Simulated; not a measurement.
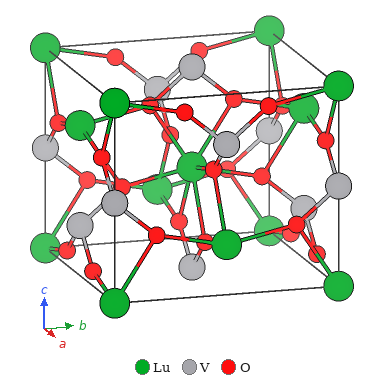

System: LuVO₄, space group I4_1/amd (No. 141). The picture shows the conventional cell.

Input file:
```
crystal:
  lattice:
    - [-3.5032280267, 3.5032280267, 3.0878834309]
    - [3.5032280267, -3.5032280267, 3.0878834309]
    - [3.5032280267, 3.5032280267, -3.0878834309]
  atoms:
    - { symbol: Lu, position: [0.75, 0.25, 0.5] }
    - { symbol: Lu, position: [0.0, 0.0, 0.0] }
    - { symbol: V, position: [0.5, 0.5, 0.0] }
    - { symbol: V, position: [0.25, 0.75, 0.5] }
    - { symbol: O, position: [0.5110710663, 0.3236980866, 0.1873729797] }
    - { symbol: O, position: [0.0736980866, 0.3863251069, 0.3126270203] }
    - { symbol: O, position: [0.1363251069, 0.3236980866, 0.8126270203] }
    - { symbol: O, position: [0.0736980866, 0.7610710663, 0.6873729797] }
    - { symbol: O, position: [0.2389289337, 0.9263019134, 0.3126270203] }
    - { symbol: O, position: [0.6763019134, 0.4889289337, 0.8126270203] }
    - { symbol: O, position: [0.6136748931, 0.9263019134, 0.6873729797] }
    - { symbol: O, position: [0.6763019134, 0.8636748931, 0.1873729797] }
kpoints:
  mp_grid: { grid: [4, 4, 4] }
hamiltonian:
  xc: pbesol
scf:
  occupations: { method: fixed }
phonons:
  method: dfpt
  dielectric: true
  qpoints: [[0, 0, 0]]
  rigid_motions: translations
```

Run as:
```bash
dft run input.yaml --threads 4 --pin off --max-ram 7372MiB --backend cpu --events-out ev --progress --plain --runs-dir out
```

Method: perturbation theory at the zone centre of a relaxed insulator, optical modes (intensities summed over a level), dielectric tensors and Born charges, a negative frequency is imaginary, spin-unpolarised plane waves. Level: PBEsol.

```tsv
setting	value
periodic directions	3
potentials	PAW
wave cutoff	420 eV
k mesh	4×4×4
```

Predict the infrared spectrum of the zone-centre phonons.

The strongest infrared line is at 793.3 cm⁻¹, followed by 822.3 (57 % of it), 189.5 (18 % of it) and 176.8 (10 % of it).

```json
{"frequency (cm⁻¹)": "92.6", "degeneracy": "1", "infrared ((debye/Å)²/amu)": "0"}
{"frequency (cm⁻¹)": "105.0", "degeneracy": "2", "infrared ((debye/Å)²/amu)": "0"}
{"frequency (cm⁻¹)": "113.8", "degeneracy": "1", "infrared ((debye/Å)²/amu)": "0"}
{"frequency (cm⁻¹)": "156.3", "degeneracy": "2", "infrared ((debye/Å)²/amu)": "0"}
{"frequency (cm⁻¹)": "176.8", "degeneracy": "2", "infrared ((debye/Å)²/amu)": "14.1"}
{"frequency (cm⁻¹)": "178.1", "degeneracy": "1", "infrared ((debye/Å)²/amu)": "0"}
{"frequency (cm⁻¹)": "189.5", "degeneracy": "1", "infrared ((debye/Å)²/amu)": "24.5"}
{"frequency (cm⁻¹)": "235.5", "degeneracy": "2", "infrared ((debye/Å)²/amu)": "7.67"}
{"frequency (cm⁻¹)": "245.4", "degeneracy": "2", "infrared ((debye/Å)²/amu)": "0"}
{"frequency (cm⁻¹)": "259.4", "degeneracy": "1", "infrared ((debye/Å)²/amu)": "0"}
{"frequency (cm⁻¹)": "263.6", "degeneracy": "1", "infrared ((debye/Å)²/amu)": "0"}
{"frequency (cm⁻¹)": "304.6", "degeneracy": "2", "infrared ((debye/Å)²/amu)": "0.002"}
{"frequency (cm⁻¹)": "344.0", "degeneracy": "1", "infrared ((debye/Å)²/amu)": "0"}
{"frequency (cm⁻¹)": "370.2", "degeneracy": "1", "infrared ((debye/Å)²/amu)": "0"}
{"frequency (cm⁻¹)": "382.2", "degeneracy": "2", "infrared ((debye/Å)²/amu)": "0"}
{"frequency (cm⁻¹)": "438.1", "degeneracy": "1", "infrared ((debye/Å)²/amu)": "2.54"}
{"frequency (cm⁻¹)": "442.1", "degeneracy": "1", "infrared ((debye/Å)²/amu)": "0"}
{"frequency (cm⁻¹)": "478.4", "degeneracy": "1", "infrared ((debye/Å)²/amu)": "0"}
{"frequency (cm⁻¹)": "793.3", "degeneracy": "2", "infrared ((debye/Å)²/amu)": "135"}
{"frequency (cm⁻¹)": "822.3", "degeneracy": "1", "infrared ((debye/Å)²/amu)": "77.3"}
{"frequency (cm⁻¹)": "834.7", "degeneracy": "1", "infrared ((debye/Å)²/amu)": "0"}
{"frequency (cm⁻¹)": "849.3", "degeneracy": "2", "infrared ((debye/Å)²/amu)": "0"}
{"frequency (cm⁻¹)": "888.1", "degeneracy": "1", "infrared ((debye/Å)²/amu)": "0"}
{"frequency (cm⁻¹)": "906.6", "degeneracy": "1", "infrared ((debye/Å)²/amu)": "0"}
```

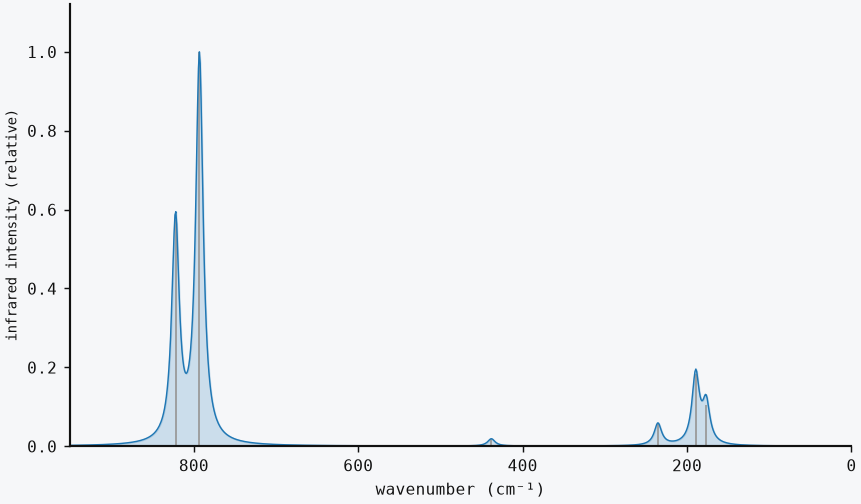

Lines are broadened by Lorentzians of 11 cm⁻¹ full width; the spectrum is scaled to its strongest line. These are zero-field (TO) frequencies; inactive modes don't show.

Cost: the PBEsol phonon run behind this took 3.7 min of wall time on 4 threads of Arm Neoverse V2, with a peak memory of 2.1 GiB. The host was shared, so the time is rough. The program was a development build.
